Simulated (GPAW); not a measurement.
# WS2 (R3m) in GPAW: single point with PBE

Aim: the single point of WS2 with PBE.

Program: GPAW 26.7.0. These are calculated values, not measurements. Logs are shortened: lines on timing, memory, paths and dates and some standing lists are left out, and cuts for length are marked. The log counts tension as positive stress, the text compression.

## Step 1: The crystal as given

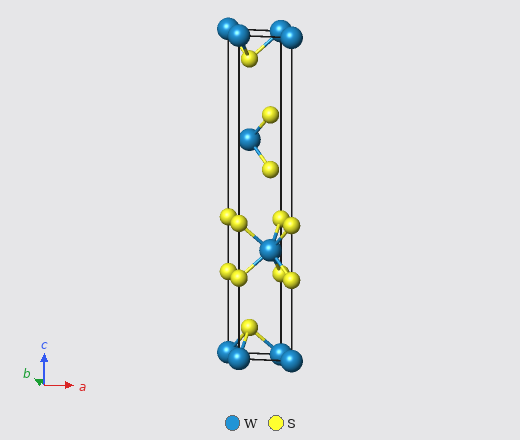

The structure, seen slightly off an axis (tungsten blue, sulfur yellow).

Measurements of this composition are mostly on another form, of space group No. 194.

## Step 2: Single point, PBE

Input file run.py:

```python
from ase import Atoms
from ase.dft.bandgap import bandgap
from ase.io import write
from ase.units import GPa
from gpaw import GPAW, PW

atoms = Atoms(['W', 'S', 'S'],
              cell=[[1.579, 0.9116360751, 6.1633333333],
                    [-1.579, 0.9116360751, 6.1633333333],
                    [0.0, -1.8232721501, 6.1633333333]],
              scaled_positions=[[0.0, 0.0, 0.0],
                                [0.581, 0.581, 0.581],
                                [0.7503, 0.7503, 0.7503]],
              pbc=True)

calc = GPAW(mode=PW(450),
            xc='PBE',
            kpts={'size': (8, 8, 8), 'gamma': True},
            occupations={'name': 'fermi-dirac', 'width': 0.05},
            nbands=25,
            maxiter=120,
            txt='gpaw.txt')
atoms.calc = calc
energy = atoms.get_potential_energy()
forces = atoms.get_forces()
stress = atoms.get_stress()
calc.write('gs.gpw')
write('result.traj', atoms)
print(f'Energy: {energy:.6f} eV')
print('Forces (eV/A):')
print(forces.round(4))
print('Stress (GPa):', (stress / GPa).round(3))
print('Fermi level:', round(calc.get_fermi_level(), 4), 'eV')
print(f'Gap: {bandgap(calc)[0]:.4f} eV, direct: {bandgap(calc, direct=True)[0]:.4f} eV')
```

Potentials or basis: GPAW PAW data sets (gpaw-data 1.2.1), pw.

Command:

```
$ OMP_NUM_THREADS=1 python run.py
```

gpaw.txt:

```text
__  _  _
 | _ |_)|_||  |
 |__||  | ||/\| - 26.7.0

Input parameters:
  mode=PW(ecut=450.00000000000006),
  kpts=MonkhorstPack(size=(8, 8, 8), gamma=True),
  maxiter=120,
  nbands=25,
  occupations=Occupations(name='fermi-dirac', width=0.05),
  xc=XC(name='PBE')

Diagonalizing LCAO Hamiltonian
Converting LCAO to pw mode

       S

       S

       W

Atoms  # Å, Bohr magnetons
|   | symbol |        x |        y |         z |    initial magnetic moments |
|---|--------|----------|----------|-----------|-----------------------------|
| 0 |      W | 0.000000 | 0.000000 |  0.000000 | ( 0.0000,  0.0000,  0.0000) |
| 1 |      S | 0.000000 | 0.000000 | 10.742690 | ( 0.0000,  0.0000,  0.0000) |
| 2 |      S | 0.000000 | 0.000000 | 13.873047 | ( 0.0000,  0.0000,  0.0000) |

Unit cell  # Å
| periodic |         x |         y |        z |  lengths |    angles |
|----------|-----------|-----------|----------|----------|-----------|
|      yes |  1.579000 |  0.911636 | 6.163333 | 6.427363 | 28.442674 |
|      yes | -1.579000 |  0.911636 | 6.163333 | 6.427363 | 28.442674 |
|      yes |  0.000000 | -1.823272 | 6.163333 | 6.427363 | 28.442674 |

Number of symmetries: 6
Symmetry operations  # r_c * U_cc + t_c -> r_c
|   | kind |            matrix            |
|---|------|------------------------------|
| 0 |  E   |  1, 0, 0,  0, 1, 0,  0, 0, 1 |
| 1 |  σ   |  1, 0, 0,  0, 0, 1,  0, 1, 0 |
| 2 |  σ   |  0, 1, 0,  1, 0, 0,  0, 0, 1 |
| 3 |  C3  |  0, 1, 0,  0, 0, 1,  1, 0, 0 |
| 4 |  C3  |  0, 0, 1,  1, 0, 0,  0, 1, 0 |
| 5 |  σ   |  0, 0, 1,  0, 1, 0,  1, 0, 0 |

BZ-sampling:
  Number of BZ points: 512
  Number of IBZ points: 65

  Monkhorst-Pack size: [8, 8, 8]
  Monkhorst-Pack shift: [0.0625, 0.0625, 0.0625]

K-points  # in reciprocal-cell coordinates
|     |                                coordinates |     weight |
|-----|--------------------------------------------|------------|
|   0 | (  0.00000000,   0.00000000,   0.00000000) | 0.00195312 |
|   1 | (  0.12500000,   0.00000000,  -0.12500000) | 0.01171875 |
|   2 | (  0.12500000,   0.00000000,   0.00000000) | 0.01171875 |
|   3 | (  0.12500000,   0.12500000,  -0.12500000) | 0.01171875 |
|   4 | (  0.12500000,   0.12500000,   0.00000000) | 0.01171875 |
|   5 | (  0.12500000,   0.12500000,   0.12500000) | 0.00390625 |
|   6 | (  0.25000000,  -0.12500000,  -0.12500000) | 0.01171875 |
|   7 | (  0.25000000,   0.00000000,  -0.25000000) | 0.01171875 |
|   8 | (  0.25000000,   0.00000000,  -0.12500000) | 0.02343750 |
|   9 | (  0.25000000,   0.00000000,   0.00000000) | 0.01171875 |
| ... |                                            |            |
|  64 | (  0.50000000,   0.50000000,   0.50000000) | 0.00195312 |

Plane wave coefficients: 1182
Cutoff: 450.00000000000006 eV

Spin-components: 1 (collinear spins)
Bands:           25
Projectors:      16
Spin-degeneracy: 2
Datatype:        complex128

Parallelization:
  kpt:    1
  domain: 1
  band:   1

Density:
  Valence electrons: 26.0
  Components: 1
  Grid points: [32 32 32]
  Charge: 0.0  # |e|

Potential:
  Grid points: [32 32 32]

species:
  W:
    name:    Tungsten
    Z:       74.0
    valence: 14
    core:    60
    charge:  0.0  # [|e|]
    compensation charges:
      type: gauss
      rc: 0.40  # [Å]
      lmax: 2
    cutoffs:
      filter: 2.36  # [Å]
      core: 3.02  # [Å]
    projectors
    | kind |    occ | energy [eV] | rcut [Å] |
    |------|--------|-------------|----------|
    |   5s |  2.000 |     -78.830 |    1.344 |
    |   6s |  2.000 |      -5.697 |    1.344 |
    |   5p |  6.000 |     -43.233 |    1.355 |
    |   6p |  0.000 |      -1.367 |    1.355 |
    |   5d |  4.000 |      -4.494 |    1.228 |
    |    d |        |      22.717 |    1.228 |

    Using partial waves for W as LCAO basis

  S:
    name:    Sulfur
    Z:       16.0
    valence: 6
    core:    10
    charge:  0.0  # [|e|]
    compensation charges:
      type: gauss
      rc: 0.24  # [Å]
      lmax: 2
    cutoffs:
      filter: 1.77  # [Å]
      core: 1.66  # [Å]
    projectors
    | kind |    occ | energy [eV] | rcut [Å] |
    |------|--------|-------------|----------|
    |   3s |  2.000 |     -17.254 |    0.974 |
    |   3p |  4.000 |      -7.008 |    0.979 |
    |    s |        |       9.957 |    0.974 |
    |    p |        |      20.203 |    0.979 |
    |    d |        |       0.000 |    0.900 |

    Using partial waves for S as LCAO basis

Reference energy: -460486.911450  # eV

eigensolver:
  PPCG
  Converge bands: occupied
  niter=2

density mixing:
  MSR1-Mixer
  Pratt-step length: 0.05
  Maximum mixing coefficient: 0.75
  Old densities: 10
  SVD Regularization: 0.005
  Good broyden scale: 1.0
  Trust region scale: 1.0
  Backstep threshold: 4.0
  History deletion threshold: 6.0
  Fourier metric: weight=20.0, sigma=0.015

occupation numbers:
  Fermi-Dirac:
    width: 0.0500  # eV

poisson solver:
  ecut: 3600.0000000000005  # eV

xc functional:
  name: PBE with 2 nearest neighbor stencil

convergence criteria:
- Maximum [total energy] change in last 3 cyles: 0.0005 eV / valence electron
- Maximum integral of absolute [dens]ity change: 0.0001 electrons / valence electron
- Maximum integral of absolute [eigenst]ate change: 4e-08 eV^2 / valence electron
maximum number of iterations: 120

SCF iterations
|iter     | |      energy | eigst |  dens |
|---------|-|-------------|-------|-------|
|iter:   1| |  -22.519185 | +0.16 |       |
|iter:   2| |  -22.463842 | -1.89 | -1.17 |
|iter:   3| |  -22.222136 | -1.75 | -1.22 |
|iter:   4| |  -22.221181 | -2.50 | -1.61 |
|iter:   5| |  -22.176274 | -3.17 | -1.71 |
|iter:   6| |  -22.176941 | -3.90 | -2.13 |
|iter:   7| |  -22.176979c| -5.29 | -3.04 |
|iter:   8| |  -22.176935c| -5.88 | -3.32 |
|iter:   9| |  -22.176935c| -7.15 | -3.78 |
|iter:  10| |  -22.176935c| -7.43c| -4.53c|

Converged in 10 steps
Energy contributions relative to reference atoms: (reference = -460486.911450)

Energy contributions:
  Kinetic:          19.891854
  Coulomb:         -21.203045
  Zero:              0.088284
  External:          0.000000
  Xc:              -20.954027
  Entropy:          -0.000000
  Spinorbit:         0.000000
  ----------------------------
  Free energy:     -22.176935
  Extrapolated:    -22.176935

dipole moment: (0.000000, -0.000000, -51.698647)  # |e|*Ang

Fermi level: 9.374
Eigenvalues  # (at kpt = [0.000, 0.000, 0.000])
| band index |      eig [eV] | occ [0-2] |
|------------|---------------|-----------|
|          0 |       -65.586 |     2.000 |
|        ... |               |           |
|          5 |        -4.829 |     2.000 |
|          6 |         1.208 |     2.000 |
|          7 |         5.314 |     2.000 |
|          8 |         5.314 |     2.000 |
|          9 |         6.569 |     2.000 |
|         10 |         6.569 |     2.000 |
|         11 |         7.278 |     2.000 |
|         12 |         7.656 |     2.000 |
|         13 |        11.040 |     0.000 |
|         14 |        11.040 |     0.000 |
|         15 |        11.387 |     0.000 |
|         16 |        11.387 |     0.000 |
|         17 |        13.558 |     0.000 |
|         18 |        16.637 |     0.000 |
|         19 |        17.356 |     0.000 |
|         20 |        18.777 |     0.000 |
|        ... |               |           |
|         24 |        21.703 |     0.000 |

Gap: 1.163 eV
Transition (v -> c):
  (s=0, k=64, n=12, [0.50, 0.50, 0.50]) -> (s=0, k=8, n=13, [0.25, 0.00, -0.12])
Direct/indirect transitions are different
Direct gap: 2.289 eV
Transition at: (s=0, k=64, n=12, [0.50, 0.50, 0.50])

Forces  # eV/Ang
|       x |        y |        z |
|---------|----------|----------|
| 0.00000 | -0.00000 | -0.61512 |  # W    0
| 0.00000 |  0.00000 |  0.08524 |  # S    1
| 0.00000 |  0.00000 |  0.52962 |  # S    2

Stress tensor  # eV/Ang^3
|         x |         y |         z |
|-----------|-----------|-----------|
| -0.026583 |  0.000000 | -0.000000 |
|  0.000000 | -0.026583 |  0.000000 |
| -0.000000 |  0.000000 | -0.030615 |

# Writing to gs.gpw (mode='')
```

Run time: 32 s. Hardware: 1 thread of Intel Xeon 6975P-C (Granite Rapids), shared host; peak memory 0.22 GiB.

Results:

```
Free energy            : -22.1769 eV
Pressure               : 4.5 GPa
Largest force          : 0.615 eV/Å
Band gap on the k mesh : 1.16 eV, indirect (least direct gap 2.29 eV)
```

Forces in eV/Å, atoms in the order of the input:
```
W    0.000  0.000 -0.615
S    0.000  0.000  0.085
S    0.000  0.000  0.530
```

Levels at points of the mesh, in eV from the valence-band top:
| k point | band 10 | band 11 | band 12 | band 13 | band 14 | band 15 | band 16 | band 17 |
| --- | --- | --- | --- | --- | --- | --- | --- | --- |
| (0.00, 0.00, 0.00) | -2.29 | -2.29 | -1.58 | -1.21 | 2.18 | 2.18 | 2.53 | 2.53 |
| (0.50, 0.00, 0.00) | -4.16 | -2.58 | -1.84 | -1.73 | 2.29 | 2.60 | 3.61 | 3.86 |
| (0.50, 0.50, 0.00) | -4.08 | -3.18 | -2.03 | -1.55 | 2.24 | 2.71 | 3.21 | 4.36 |
| (0.50, 0.50, 0.50) | -3.56 | -2.26 | -2.26 | 0.00 | 2.29 | 2.29 | 2.37 | 2.37 |

Caveat: the cutoff is short for stress and forces, so pressures can be off by a GPa or more; spin-orbit coupling is left out, which moves the levels of the heavy elements; the program warned that so skewed a cell can give wrong results.
